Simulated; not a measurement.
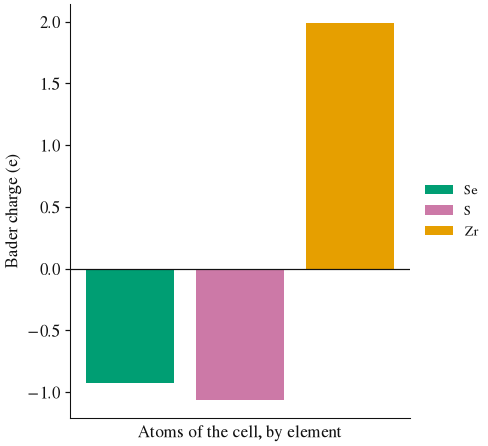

Bader charges of the atoms (positive: electrons lost).

System: ZrSeS (slab), 3 atoms in the cell.

```xyz
3
Lattice="3.7008 0.0000 0.0000 -1.8504 3.2050 0.0000 0.0000 0.0000 32.1059" Properties=species:S:1:pos:R:3 pbc="T T T"
Se    0.0000    2.1366   14.5273
Zr    1.8504    1.0683   16.1755
S     0.0000    0.0000   17.5760
```

DFT PBE+D3(BJ), scalar-relativistic, plane waves, PAW, no spin polarisation, 12×12×1 k mesh, Gaussian smearing of 0.02 eV.

Q: What are the charges by element?

A: The Bader charges are Zr +1.99 e, Se −0.93 e and S −1.06 e. Summed over the cell, Zr gives up most (2.0 e) and S takes most (1.1 e).

The PBE+D3(BJ) single point behind this (3 atoms in its input) needed 60 s (wall time) on one thread (processor not recorded). The program was a development build.
